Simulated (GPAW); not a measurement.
# TlI (Pm-3m) in GPAW: further runs

Runs on TlI. Level: PBE+D3(BJ). Tasks: phonons.

Everything below comes from runs of GPAW 26.7.0. Logs are shortened: lines on timing, memory, paths and dates and some standing lists are left out, and cuts for length are marked. The log counts tension as positive stress, the text compression.

### Step 1. Starting point

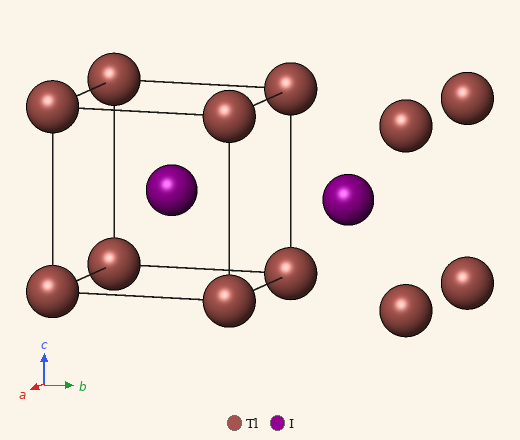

The structure, seen slightly off an axis (thallium brown, iodine purple).

### Step 2. Phonons, PBE+D3(BJ)

run.py reads:

```python
import json
import numpy as np
from ase import Atoms
from ase.calculators.mixing import SumCalculator
from ase.constraints import FixSymmetry
from ase.io import write
from ase.optimize import BFGS
from dftd3.ase import DFTD3
from phonopy import Phonopy
from phonopy.structure.atoms import PhonopyAtoms
from gpaw import GPAW

atoms = Atoms(['Tl', 'I'],
              cell=[[4.198, 0.0, 0.0],
                    [0.0, 4.198, 0.0],
                    [0.0, 0.0, 4.198]],
              scaled_positions=[[0.0, 0.0, 0.0],
                                [0.5, 0.5, 0.5]],
              pbc=True)

calc = GPAW(mode='lcao',
            h=0.16,
            basis='dzp',
            xc='PBE',
            kpts={'size': (6, 6, 6), 'gamma': True},
            occupations={'name': 'fermi-dirac', 'width': 0.05},
            convergence={'density': 1e-06},
            maxiter=150,
            txt='gpaw.txt')
atoms.calc = SumCalculator([calc, DFTD3(method='pbe', damping='d3bj')])
atoms.set_constraint(FixSymmetry(atoms))
BFGS(atoms, trajectory='relax.traj', logfile='-').run(fmax=0.005, steps=40)
atoms.set_constraint()
energy = atoms.get_potential_energy()
forces = atoms.get_forces()
calc.write('gs.gpw')
write('result.traj', atoms)
print('Cell:', atoms.cell.cellpar().round(4))
print(atoms.get_scaled_positions().round(5))

def force_constants(scale):
    unit = PhonopyAtoms(symbols=atoms.get_chemical_symbols(), cell=atoms.cell[:] * scale**(1 / 3),
                        scaled_positions=atoms.get_scaled_positions())
    ph = Phonopy(unit, supercell_matrix=np.diag([1, 1, 1]), primitive_matrix=np.eye(3), symprec=1e-4)
    ph.generate_displacements(distance=0.03)
    forces = []
    for i, sc in enumerate(ph.supercells_with_displacements):
        a = Atoms(sc.symbols, cell=sc.cell, scaled_positions=sc.scaled_positions, pbc=True)
        c = GPAW(mode='lcao',
                 h=0.16,
                 basis='dzp',
                 xc='PBE',
                 kpts={'size': (6, 6, 6), 'gamma': True},
                 occupations={'name': 'fermi-dirac', 'width': 0.05},
                 convergence={'density': 1e-06},
                 maxiter=150,
                 txt=f'disp-{scale:.3f}-{i:02d}.txt')
        a.calc = SumCalculator([c, DFTD3(method='pbe', damping='d3bj')])
        f = a.get_forces()
        forces.append(f - f.mean(axis=0))
        print(f'displacement {i}: drift', f.mean(axis=0).round(5), flush=True)
    ph.forces = forces
    ph.produce_force_constants()
    ph.symmetrize_force_constants()
    return ph

qpoints = [[0.0, 0.0, 0.0]]
results = {}
for scale in [1.0]:
    ph = force_constants(scale)
    ph.run_qpoints(qpoints)
    nu = ph.qpoints.frequencies * 33.35641  # THz to cm^-1
    results[f'{scale:.3f}'] = nu.tolist()
    for qp, f in zip(qpoints, nu):
        print(scale, np.round(qp, 4), f.round(2))
json.dump(results, open('phonons.json', 'w'))
```

Potentials or basis: GPAW PAW data sets (gpaw-data 1.2.1), lcao:dzp.

Started as:

```
OMP_NUM_THREADS=1 python run.py
```

gpaw.txt:

```text
__  _  _
 | _ |_)|_||  |
 |__||  | ||/\| - 26.7.0

Input parameters:
  mode=LCAO(),
  basis={'default': 'dzp'},
  convergence={'density': 1e-06},
  h=0.16,
  kpts=MonkhorstPack(size=(6, 6, 6), gamma=True),
  maxiter=150,
  occupations=Occupations(name='fermi-dirac', width=0.05),
  xc=XC(name='PBE')
    .---------.
   /|         |
  / |         |
 *  |         |
 |  |   I     |
 |  .---------.
 | /         /
 |/         /
 Tl--------*

Atoms  # Å, Bohr magnetons
|   | symbol |        x |        y |        z |    initial magnetic moments |
|---|--------|----------|----------|----------|-----------------------------|
| 0 |     Tl | 0.000000 | 0.000000 | 0.000000 | ( 0.0000,  0.0000,  0.0000) |
| 1 |      I | 2.099000 | 2.099000 | 2.099000 | ( 0.0000,  0.0000,  0.0000) |

Unit cell  # Å
| periodic |        x |        y |        z |  lengths |    angles |
|----------|----------|----------|----------|----------|-----------|
|      yes | 4.198000 | 0.000000 | 0.000000 | 4.198000 | 90.000000 |
|      yes | 0.000000 | 4.198000 | 0.000000 | 4.198000 | 90.000000 |
|      yes | 0.000000 | 0.000000 | 4.198000 | 4.198000 | 90.000000 |

Number of symmetries: 48
Symmetry operations  # r_c * U_cc + t_c -> r_c
|    | kind |            matrix            |
|----|------|------------------------------|
|  0 |  E   |  1, 0, 0,  0, 1, 0,  0, 0, 1 |
|  1 |  σ   |  1, 0, 0,  0, 1, 0,  0, 0,-1 |
|  2 |  σ   |  1, 0, 0,  0, 0, 1,  0, 1, 0 |
|  3 |  C4  |  1, 0, 0,  0, 0, 1,  0,-1, 0 |
|  4 |  C4  |  1, 0, 0,  0, 0,-1,  0, 1, 0 |
|  5 |  σ   |  1, 0, 0,  0, 0,-1,  0,-1, 0 |
|  6 |  σ   |  1, 0, 0,  0,-1, 0,  0, 0, 1 |
|  7 |  C2  |  1, 0, 0,  0,-1, 0,  0, 0,-1 |
|  8 |  σ   |  0, 1, 0,  1, 0, 0,  0, 0, 1 |
|  9 |  C2  |  0, 1, 0,  1, 0, 0,  0, 0,-1 |
| 10 |  C3  |  0, 1, 0,  0, 0, 1,  1, 0, 0 |
| 11 |  S6  |  0, 1, 0,  0, 0, 1, -1, 0, 0 |
| 12 |  S6  |  0, 1, 0,  0, 0,-1,  1, 0, 0 |
| 13 |  C3  |  0, 1, 0,  0, 0,-1, -1, 0, 0 |
| 14 |  C4  |  0, 1, 0, -1, 0, 0,  0, 0, 1 |
| 15 |  S4  |  0, 1, 0, -1, 0, 0,  0, 0,-1 |
| 16 |  C3  |  0, 0, 1,  1, 0, 0,  0, 1, 0 |
[... 17 lines left out ...]
| 34 |  S6  |  0,-1, 0,  0, 0, 1,  1, 0, 0 |
| 35 |  C3  |  0,-1, 0,  0, 0, 1, -1, 0, 0 |
| 36 |  C3  |  0,-1, 0,  0, 0,-1,  1, 0, 0 |
| 37 |  S6  |  0,-1, 0,  0, 0,-1, -1, 0, 0 |
| 38 |  σ   |  0,-1, 0, -1, 0, 0,  0, 0, 1 |
| 39 |  C2  |  0,-1, 0, -1, 0, 0,  0, 0,-1 |
| 40 |  σ   | -1, 0, 0,  0, 1, 0,  0, 0, 1 |
| 41 |  C2  | -1, 0, 0,  0, 1, 0,  0, 0,-1 |
| 42 |  C2  | -1, 0, 0,  0, 0, 1,  0, 1, 0 |
| 43 |  S4  | -1, 0, 0,  0, 0, 1,  0,-1, 0 |
| 44 |  S4  | -1, 0, 0,  0, 0,-1,  0, 1, 0 |
| 45 |  C2  | -1, 0, 0,  0, 0,-1,  0,-1, 0 |
| 46 |  C2  | -1, 0, 0,  0,-1, 0,  0, 0, 1 |
| 47 |  i   | -1, 0, 0,  0,-1, 0,  0, 0,-1 |

BZ-sampling:
  Number of BZ points: 216
  Number of IBZ points: 20

  Monkhorst-Pack size: [6, 6, 6]
  Monkhorst-Pack shift: [0.08333333333333333, 0.08333333333333333, 0.08333333333333333]

K-points  # in reciprocal-cell coordinates
|     |                                coordinates |     weight |
|-----|--------------------------------------------|------------|
|   0 | (  0.00000000,   0.00000000,   0.00000000) | 0.00462963 |
|   1 | (  0.16666667,   0.00000000,   0.00000000) | 0.02777778 |
|   2 | (  0.16666667,   0.16666667,   0.00000000) | 0.05555556 |
|   3 | (  0.16666667,   0.16666667,   0.16666667) | 0.03703704 |
|   4 | (  0.33333333,   0.00000000,   0.00000000) | 0.02777778 |
|   5 | (  0.33333333,   0.16666667,   0.00000000) | 0.11111111 |
[... 295 lines left out ...]
      rc: 0.37  # [Å]
      lmax: 2
    cutoffs:
      filter: 2.06  # [Å]
      core: 2.90  # [Å]
    projectors
    | kind |    occ | energy [eV] | rcut [Å] |
    |------|--------|-------------|----------|
    |   5s |  2.000 |     -17.382 |    1.164 |
    |   5p |  5.000 |      -7.088 |    1.164 |
    |    s |        |       9.829 |    1.164 |
    |    p |        |      20.123 |    1.164 |
    |    d |        |       0.000 |    1.164 |

    LCAO basis set for I:
      Name: dzp
      File: <dir>
      Number of radial functions: 5
      Number of spherical harmonics: 13
        l=0, rc=5.8750 Bohr: 5s-sz confined orbital
        l=1, rc=7.5156 Bohr: 5p-sz confined orbital
        l=0, rc=3.3125 Bohr: 5s-dz split-valence wave
        l=1, rc=4.3750 Bohr: 5p-dz split-valence wave
        l=2, rc=7.5156 Bohr: d-type Gaussian polarization
      Number of RI-basis functions 0

Reference energy: -743585.775938  # eV

eigensolver:
  <gpaw.new.lcao.eigensolver.LCAOEigensolver object at 0xe1bc0556ea80>
density mixing:
  MSR1-Mixer
  Pratt-step length: 0.05
  Maximum mixing coefficient: 0.75
  Old densities: 10
  SVD Regularization: 0.005
  Good broyden scale: 1.0
  Trust region scale: 1.0
  Backstep threshold: 4.0
  History deletion threshold: 6.0
  Fourier metric: weight=20.0, sigma=0.015

occupation numbers:
  Fermi-Dirac:
    width: 0.0500  # eV

FastPoissonSolver using
    Stencil: 6*3+1=19 point O(h^6) finite-difference Laplacian
    FFT axes: [np.int64(0), np.int64(1), np.int64(2)]
    FST axes: []

xc functional:
  name: PBE with 2 nearest neighbor stencil
interpolation: tri-quintic # 5. degree polynomial

convergence criteria:
- Maximum integral of absolute [dens]ity change: 1e-06 electrons / valence electron
- Maximum [total energy] change in last 3 cyles: 0.0005 eV / valence electron
- Maximum integral of absolute [eigenst]ate change: 4e-08 eV^2 / valence electron
maximum number of iterations: 150

SCF iterations
|iter     | |      energy | eigst |  dens |
|---------|-|-------------|-------|-------|
|iter:   1| |   -4.898160 |      c|       |
|iter:   2| |   -4.870491 |      c| -1.49 |
|iter:   3| |   -4.749875 |      c| -1.52 |
|iter:   4| |   -4.746403 |      c| -1.95 |
|iter:   5| |   -4.745918c|      c| -2.43 |
|iter:   6| |   -4.745913c|      c| -3.56 |
|iter:   7| |   -4.745913c|      c| -4.25 |
|iter:   8| |   -4.745913c|      c| -5.01 |
|iter:   9| |   -4.745913c|      c| -6.19c|

Converged in 9 steps
Energy contributions relative to reference atoms: (reference = -743585.775938)

Energy contributions:
  Kinetic:          20.147759
  Coulomb:         -19.610674
  Zero:              0.043645
  External:          0.000000
  Xc:               -5.326643
  Entropy:          -0.000000
  Spinorbit:         0.000000
  ----------------------------
  Free energy:      -4.745913
  Extrapolated:     -4.745913

dipole moment: (-17.370041, -17.370041, -17.370041)  # |e|*Ang

Fermi level: 4.505
Eigenvalues  # (at kpt = [0.000, 0.000, 0.000])
| band index |      eig [eV] | occ [0-2] |
|------------|---------------|-----------|
|          0 |        -8.095 |     2.000 |
|        ... |               |           |
|          2 |        -6.651 |     2.000 |
|          3 |        -6.550 |     2.000 |
|          4 |        -6.550 |     2.000 |
|          5 |        -6.550 |     2.000 |
|          6 |        -0.795 |     2.000 |
|          7 |         2.653 |     2.000 |
|          8 |         2.653 |     2.000 |
|          9 |         2.653 |     2.000 |
|         10 |        10.184 |     0.000 |
|         11 |        10.184 |     0.000 |
|         12 |        10.184 |     0.000 |

Gap: 1.639 eV
Transition (v -> c):
  (s=0, k=3, n=9, [0.17, 0.17, 0.17]) -> (s=0, k=19, n=10, [0.50, 0.50, 0.50])
Direct/indirect transitions are different
Direct gap: 1.978 eV
Transition at: (s=0, k=10, n=9, [0.50, 0.00, 0.00])

Forces  # eV/Ang
|        x |        y |       z |
|----------|----------|---------|
|  0.00000 |  0.00000 | 0.00000 |  # Tl   0
| -0.00000 | -0.00000 | 0.00000 |  # I    1

# Writing to gs.gpw (mode='')
```

disp-1.000-00.txt:

```text
__  _  _
 | _ |_)|_||  |
 |__||  | ||/\| - 26.7.0

Input parameters:
  mode=LCAO(),
  basis={'default': 'dzp'},
  convergence={'density': 1e-06},
  h=0.16,
  kpts=MonkhorstPack(size=(6, 6, 6), gamma=True),
  maxiter=150,
[... 413 lines left out ...]
|          9 |         2.654 |     2.000 |
|         10 |        10.177 |     0.000 |
|         11 |        10.185 |     0.000 |
|         12 |        10.185 |     0.000 |

Gap: 1.639 eV
Transition (v -> c):
  (s=0, k=12, n=9, [0.17, 0.17, 0.17]) -> (s=0, k=39, n=10, [0.50, 0.50, 0.50])
Direct/indirect transitions are different
Direct gap: 1.979 eV
Transition at: (s=0, k=6, n=9, [0.00, 0.50, 0.00])

Forces  # eV/Ang
|        x |       y |       z |
|----------|---------|---------|
| -0.02049 | 0.00000 | 0.00000 |  # Tl   0
|  0.01133 | 0.00000 | 0.00000 |  # I    1
```

Wall time 5.7 min (1 thread of Arm Neoverse V2, shared host); peak memory 0.43 GiB.

What came out:

```
Free energy                                             : -5.3630 eV
Band gap on the k mesh                                  : 1.64 eV, indirect (least direct gap 1.98 eV)
Highest phonon frequency at Γ, LO-TO splitting left out : 43 cm⁻¹
Dispersion energy per atom                              : -0.309 eV
```

Final structure:
```yaml
crystal:
  lattice:
    - [4.19800, 0.00000, 0.00000]
    - [0.00000, 4.19800, 0.00000]
    - [0.00000, 0.00000, 4.19800]
  atoms:
    - { symbol: Tl, position: [0.00000, 0.00000, 0.00000] }
    - { symbol: I, position: [0.50000, 0.50000, 0.50000] }
```

Phonon frequencies in cm⁻¹ (negative: imaginary):
```tsv
q point	frequencies
(0.000, 0.000, 0.000)	0 0 0 43 43 43
```

Caveat: the LO-TO splitting is left out; spin-orbit coupling is left out, which moves the levels of the heavy elements; the basis of atomic orbitals isn't converged, which shifts pressures, moduli and gaps.

(Part 1 of 2 ends here.)
